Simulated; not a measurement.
# MoPt (P-6m2): a series of runs

Runs on MoPt. Level: r2SCAN. Tasks: single point, equation of state.

Program: an electronic-structure code. These are calculated values, not measurements. Logs are shortened: lines on timing, memory, paths and dates and some standing lists are left out, and cuts for length are marked.

## (1) The structure

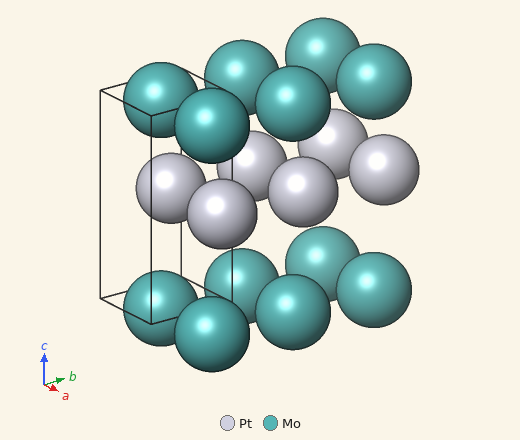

The structure, seen slightly off an axis (platinum light grey, molybdenum teal).

The cell comes from a database or a generator and needn't be the stable form of this composition.

## (2) Single point, r2SCAN, 14.67 Å³/atom (volume scaled by 0.94)

Contents of input.yaml:

```yaml
crystal:
  lattice:
    - [2.7638774491, 0.0, 0.0]
    - [-1.3819387245, 2.3935880838, 0.0]
    - [0.0, 0.0, 4.4346725177]
  atoms:
    - { symbol: Pt, position: [0.3333333333, 0.6666666667, 0.5] }
    - { symbol: Mo, position: [0.6666666667, 0.3333333333, 0.0] }
hamiltonian:
  xc: r2scan
  pseudopotentials: { kind: paw }
kpoints:
  mp_grid: { grid: [11, 11, 6] }
scf:
  occupations: { method: fermi_dirac, width: 0.05 }
output:
  forces: true
  stress: true
  eigenvalues: true
  write_density: true
  write_potential: true
  elf: true
  volumetric_format: npy
```

Potentials or basis: built-in PAW.

On the command line:

```console
$ dft run input.yaml --threads 2 --pin off --max-ram 5632MiB --backend cpu --events-out ev --progress --plain --runs-dir out
```

Standard output:

```text
Warning: RAYON_NUM_THREADS=2 ignored (pool sized by the plan → 2); use --threads N
Engine: dft, x86_64-unknown-linux-gnu
Pseudopotentials: kind: paw
Pseudopotential: Pt, paw, valence charge 18, recommended cutoff 500 eV (meta_gga), Pt.paw
Pseudopotential: Mo, paw, valence charge 14, recommended cutoff 500 eV (meta_gga), Mo.paw
Functional definition: r2SCAN
  parameter k0 = 0.174
  parameter k1 = 0.065
  parameter a1 = 4.9479
  exchange = r2scan_x(k0 = k0, k1 = k1, a1 = a1)
  correlation = r2scan_c
Crystal: 2 atoms, lattice volume = 29.338 Å³
Basis set: ecut = 500 eV, 725 PW (Γ), exchange–correlation on 96×96×144 points (64 copies of the dense FFT grid, shifted against one another)
Bands: 20, of which v1, the nominal top of the filled ones, is band 16 counted from 1 (15 counted from 0)
Symmetry: 12 space group operations
Space group: P-6m2 (ITA 187), of the structure as read, at distance tolerance 3.1e-5 Å
k-points: 64 of 726 (time reversal used)
Non-local potential: Pt, projectors of the file, l = 0: 3, l = 1: 2, l = 2: 2, l = 3: 1
Non-local potential: Mo, projectors of the file, l = 0: 3, l = 1: 2, l = 2: 2, l = 3: 1
PAW form: soft (Blöchl's): semilocal exchange-correlation on the pseudo side does not see the compensation charge
PAW frozen core: Pt, regenerated for the run's functional (the file was generated under x = pbe(κ = 0.804, μ = 0.2195149727645171), c = pbe(β = 0.06672455060314922))
PAW frozen core: Mo, regenerated for the run's functional (the file was generated under x = pbe(κ = 0.804, μ = 0.2195149727645171), c = pbe(β = 0.06672455060314922))
PAW one-centre angular grid: Pt, 590 points (default); XC on 160 Gauss nodes
PAW one-centre angular grid: Mo, 590 points (default); XC on 160 Gauss nodes
Initial density: superposition of atomic densities (neutral atoms: chi_scale 0, normalization atom), corrected by the library's trained network
Initial wavefunctions: pseudopotential atomic-orbital guess
Functional: x = r2scan, c = r2scan; τ floored in thin density (d = 2e-4 eV/Å³)
SCF iter   1: F=—  HF=-17504.690355 eV  |F-HF|=—  |Δ(HF+E_count)|=         —  Δρ=2.68e-2  dr2=4.38e-1  dr2_τ=5.78e-2  ethr=1.77e-3  ⟨swp⟩=5.6  Hψ=5508  notcnv=0
preconditioner: auto → none  [metal: Δε(μ)=0.058 eV  Ē_g=7.111 eV  σ=0.050 eV  W_gap=0.28  n_scr=8 (ndim 8)  ℏωp=27.4 eV  f_vac=0.000  D(μ)=0.79/eV (n_scr^D=2)  sad-step TF]
SCF iter   2: F=—  HF=-17504.653232 eV  |F-HF|=—  |Δ(HF+E_count)|=   3.71e-2  Δρ=7.77e-3  dr2=7.34e-3  dr2_τ=2.01e-2  ethr=1.37e-3  ⟨swp⟩=2.0  Hψ=2013  notcnv=0
SCF iter   3: F=—  HF=-17504.658720 eV  |F-HF|=—  |Δ(HF+E_count)|=   5.49e-3  Δρ=4.35e-3  dr2=4.24e-3  dr2_τ=3.63e-4  ethr=2.29e-5  ⟨swp⟩=2.1  Hψ=1884  notcnv=0
SCF iter   4: F=—  HF=-17504.659945 eV  |F-HF|=—  |Δ(HF+E_count)|=   1.22e-3  Δρ=1.64e-3  dr2=9.31e-4  dr2_τ=6.09e-5  ethr=1.32e-5  ⟨swp⟩=2.3  Hψ=1713  notcnv=0
SCF iter   5: F=—  HF=-17504.660069 eV  |F-HF|=—  |Δ(HF+E_count)|=   1.24e-4  Δρ=2.65e-4  dr2=9.47e-6  dr2_τ=9.36e-7  ethr=2.91e-6  ⟨swp⟩=2.3  Hψ=1768  notcnv=0
SCF iter   6: F=—  HF=-17504.660087 eV  |F-HF|=—  |Δ(HF+E_count)|=   1.79e-5  Δρ=5.67e-5  dr2=3.24e-7  dr2_τ=4.63e-8  ethr=2.96e-8  ⟨swp⟩=2.0  Hψ=1841  notcnv=0
SCF iter   7: F=—  HF=-17504.660087 eV  |F-HF|=—  |Δ(HF+E_count)|=   6.31e-7  Δρ=1.48e-5  dr2=1.81e-7  dr2_τ=7.45e-9  ethr=3.13e-10  ⟨swp⟩=9.4  Hψ=9004  notcnv=0
SCF iter   8: F=-17504.660087 eV  HF=-17504.660087 eV  |F-HF|=3.31e-10  |Δ(HF+E_count)|=   1.08e-8  Δρ=1.33e-6  dr2=2.76e-10  dr2_τ=9.45e-11  ethr=3.13e-10  ⟨swp⟩=6.6  Hψ=7593  notcnv=0
SCF 1 converged in 8 iterations: F = -17504.660087 eV  dr2 = 2.76e-10
SCF converged after 8 iterations
Free energy (F): -17504.660087 eV
Harris-Foulkes:  -17504.660087 eV  (|F-HF|=3.31e-10)
Internal energy: -17504.650374 eV  (E = F + TS)
E sigma→0 (E₀):  -17504.655231 eV
Entropy (-TS):   -0.009713 eV (-4.857 meV/atom)
Fermi energy:    23.591700 eV
--- Per-component energies (eV) ---
  E_band       = -186.345511
  E_kinetic    = 1081.886262
  E_local      = -2240.601584  (includes V_loc(G=0)·N_el)
  E_nonlocal   = 343.077893
  E_hartree    = 814.959333
  E_xc         = -430.704084
  E_vxc        = -597.147737  (∫ρ·V_xc dr)
  E_paw        = -12696.996694  (= ΣΔE_a)
  E_vpaw       = -442.358001  (= ΣTr[D̂ρ^β])
  E_aug_tail   = 0.000157  (compensation charges beyond the density's cutoff)
  E_vtau       = 38.878334  (kinetic-family band-sum trace: ∫τ·v_τ [+ j·A + Jᵃ·Aᵃ] dr)
  E_ewald      = -4375.818960
  E_core_change = -0.452698  (= ΣΔE_core)
  E_smearing   = -0.009713  (= −TS)
  E_closure    = -0.000000  (closes the sum)
  Σ components = -17504.660087   (vs F -17504.660087, Δ=0.00e0)
--- Forces (eV/Å), atoms counted from 1 ---
  atom   1  Pt    -0.00000000     0.00000000     0.00000000
  atom   2  Mo     0.00000000    -0.00000000     0.00000000
  max |Σ_I F_I| component: 2.78e-17 eV/Å
--- Stress (GPa, compression-positive) ---
       10.607785       0.000000       0.000000
        0.000000      10.607785       0.000000
        0.000000       0.000000      13.990042
  P = ⅓ Tr σ = 11.7352 GPa (117.352 kbar)
--- Band table (eV; the first three rows and the last of 64) ---
  k-point 0: bands = ["-77.7118", "-39.5561", "-31.4740", "-31.0670", "-31.0670", "-13.0013", "-12.1373", "-12.1373", "13.4470", "16.4693", "19.3177", "19.3177", "20.7829", "20.8880", "20.8880", "22.7545", "22.7545", "23.8823", "25.9947", "25.9947"]
  k-point 1: bands = ["-77.7118", "-39.5574", "-31.4703", "-31.0670", "-31.0670", "-13.0142", "-12.1375", "-12.1375", "13.7137", "16.6061", "19.2692", "19.2692", "20.5398", "20.8115", "20.8115", "22.9475", "22.9475", "23.0221", "26.0098", "26.0098"]
  k-point 2: bands = ["-77.7118", "-39.5598", "-31.4628", "-31.0669", "-31.0669", "-13.0397", "-12.1380", "-12.1380", "14.3329", "17.0259", "19.1926", "19.1926", "19.7288", "20.6406", "20.6406", "21.6993", "23.3907", "23.3907", "25.9707", "25.9707"]
  k-point 63: bands = ["-77.6823", "-39.3165", "-31.4099", "-31.3891", "-31.3107", "-13.1704", "-12.9190", "-12.7891", "17.5202", "17.6538", "18.2908", "18.5356", "19.3196", "21.4434", "22.3327", "23.1009", "23.9511", "26.0453", "29.9065", "31.9914"]
```

It took 7 s on 2 threads of Intel Xeon at 2.70GHz, shared host; peak memory 0.47 GiB.

What came out:

```yaml
Free_energy: -17504.6601 eV
Pressure: 11.7 GPa
Band_gap_on_the_k_mesh: none (metal or under the smearing width)
```

## (3) Single point, r2SCAN, 14.98 Å³/atom (volume scaled by 0.96)

Edit input.yaml of step 2 so:

```diff
@@ -2,5 +2,5 @@
   lattice:
-    - [2.7638774491, 0.0, 0.0]
-    - [-1.3819387245, 2.3935880838, 0.0]
-    - [0.0, 0.0, 4.4346725177]
+    - [2.7833420161, 0.0, 0.0]
+    - [-1.391671008, 2.4104448933, 0.0]
+    - [0.0, 0.0, 4.4659036349]
   atoms:
@@ -19,5 +19 @@
   eigenvalues: true
-  write_density: true
-  write_potential: true
-  elf: true
-  volumetric_format: npy
```

Potentials or basis: built-in PAW.

On the command line:

```console
$ dft run input.yaml --threads 2 --pin off --max-ram 5632MiB --backend cpu --events-out ev --progress --plain --runs-dir out
```

Wall time 5.8 s (2 threads of Intel Xeon at 2.70GHz, shared host); peak memory 0.46 GiB.

Results (log left out):

| Quantity | Value |
| --- | --- |
| Free energy | -17504.6923 eV |
| Pressure | 4.9 GPa |
| Band gap on the k mesh | none (metal or under the smearing width) |

## (4) Single point, r2SCAN, 15.29 Å³/atom (volume scaled by 0.98)

Edit input.yaml of step 3 so:

```diff
@@ -2,5 +2,5 @@
   lattice:
-    - [2.7833420161, 0.0, 0.0]
-    - [-1.391671008, 2.4104448933, 0.0]
-    - [0.0, 0.0, 4.4659036349]
+    - [2.8025380848, 0.0, 0.0]
+    - [-1.4012690424, 2.4270691765, 0.0]
+    - [0.0, 0.0, 4.4967039436]
   atoms:
```

On the command line:

```console
$ dft run input.yaml --threads 2 --pin off --max-ram 5632MiB --backend cpu --events-out ev --progress --plain --runs-dir out
```

Wall time 4.1 s (2 threads of Intel Xeon at 2.70GHz, shared host); peak memory 0.47 GiB.

The run converged. Its results:

```
Free energy            : -17504.6993 eV
Pressure               : -1.2 GPa
Band gap on the k mesh : none (metal or under the smearing width)
```

## (5) Single point, r2SCAN, 15.61 Å³/atom

Edit input.yaml of step 4 so:

```diff
@@ -2,5 +2,5 @@
   lattice:
-    - [2.8025380848, 0.0, 0.0]
-    - [-1.4012690424, 2.4270691765, 0.0]
-    - [0.0, 0.0, 4.4967039436]
+    - [2.8214747274, 0.0, 0.0]
+    - [-1.4107373637, 2.44346879, 0.0]
+    - [0.0, 0.0, 4.527088]
   atoms:
```

On the command line:

```console
$ dft run input.yaml --threads 2 --pin off --max-ram 5632MiB --backend cpu --events-out ev --progress --plain --runs-dir out
```

Run time: 5 s. Hardware: 2 threads of Intel Xeon at 2.70GHz, shared host; peak memory 0.46 GiB.

It converged, with:

```
Free energy            : -17504.6842 eV
Pressure               : -6.5 GPa
Band gap on the k mesh : none (metal or under the smearing width)
```

## (6) Single point, r2SCAN, 15.92 Å³/atom (volume scaled by 1.02)

Edit input.yaml of step 5 so:

```diff
@@ -2,5 +2,5 @@
   lattice:
-    - [2.8214747274, 0.0, 0.0]
-    - [-1.4107373637, 2.44346879, 0.0]
-    - [0.0, 0.0, 4.527088]
+    - [2.8401605351, 0.0, 0.0]
+    - [-1.4200802675, 2.4596511741, 0.0]
+    - [0.0, 0.0, 4.557069589]
   atoms:
```

Potentials or basis: built-in PAW.

On the command line:

```console
$ dft run input.yaml --threads 2 --pin off --max-ram 5632MiB --backend cpu --events-out ev --progress --plain --runs-dir out
```

Wall time 6 s (2 threads of Intel Xeon at 2.70GHz, shared host); peak memory 0.47 GiB.

The run converged. Its results:

```
Free energy            : -17504.6492 eV
Pressure               : -11.3 GPa
Band gap on the k mesh : none (metal or under the smearing width)
```

## (7) Single point, r2SCAN, 16.23 Å³/atom (volume scaled by 1.04)

Edit input.yaml of step 6 so:

```diff
@@ -2,5 +2,5 @@
   lattice:
-    - [2.8401605351, 0.0, 0.0]
-    - [-1.4200802675, 2.4596511741, 0.0]
-    - [0.0, 0.0, 4.557069589]
+    - [2.8586036527, 0.0, 0.0]
+    - [-1.4293018264, 2.4756233825, 0.0]
+    - [0.0, 0.0, 4.5866617791]
   atoms:
```

On the command line:

```console
$ dft run input.yaml --threads 2 --pin off --max-ram 5632MiB --backend cpu --events-out ev --progress --plain --runs-dir out
```

Run time: 5.8 s. Hardware: 2 threads of Intel Xeon at 2.70GHz, shared host; peak memory 0.47 GiB.

It converged, with:

```
Free energy            : -17504.5967 eV
Pressure               : -15.6 GPa
Band gap on the k mesh : none (metal or under the smearing width)
```

## (8) Single point, r2SCAN, 16.54 Å³/atom (volume scaled by 1.06)

Edit input.yaml of step 7 so:

```diff
@@ -2,5 +2,5 @@
   lattice:
-    - [2.8586036527, 0.0, 0.0]
-    - [-1.4293018264, 2.4756233825, 0.0]
-    - [0.0, 0.0, 4.5866617791]
+    - [2.8768118102, 0.0, 0.0]
+    - [-1.4384059051, 2.4913921095, 0.0]
+    - [0.0, 0.0, 4.615876973]
   atoms:
@@ -19 +19,5 @@
   eigenvalues: true
+  write_density: true
+  write_potential: true
+  elf: true
+  volumetric_format: npy
```

On the command line:

```console
$ dft run input.yaml --threads 2 --pin off --max-ram 5632MiB --backend cpu --events-out ev --progress --plain --runs-dir out
```

Run time: 7.1 s. Hardware: 2 threads of Intel Xeon at 2.70GHz, shared host; peak memory 0.48 GiB.

The run converged. Its results:

```yaml
Free_energy: -17504.5285 eV
Pressure: -19.3 GPa
Band_gap_on_the_k_mesh: none (metal or under the smearing width)
```

## (9) Equation of state, r2SCAN

Potentials or basis: built-in PAW.

No new run: the results of the series are fitted here.

What came out:

```
Equilibrium volume                        : 15.23 Å³/atom
Bulk modulus at fixed shape and positions : 285 GPa
Pressure derivative of the bulk modulus   : 4.8
```

Energy against volume, from the lowest point:
| volume (Å³/atom) | energy (meV/atom) |
| --- | --- |
| 14.669 | 19.63 |
| 14.981 | 3.54 |
| 15.293 | 0.00 |
| 15.605 | 7.60 |
| 15.917 | 25.08 |
| 16.230 | 51.35 |
| 16.542 | 85.40 |

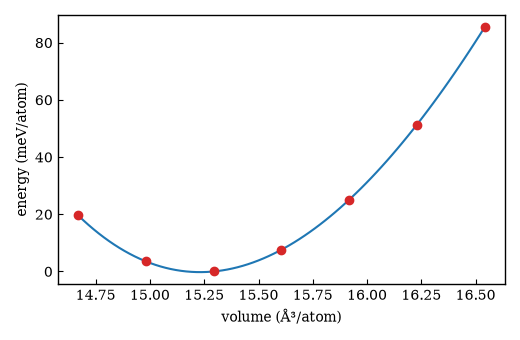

Energy against volume with the fitted curve.

Caveat: the cell was scaled at fixed shape and fractional positions, which overstates the stiffness of a crystal with free parameters, most of all of layers and chains; the PAW data sets were made with another functional, which shifts forces and pressure a little.
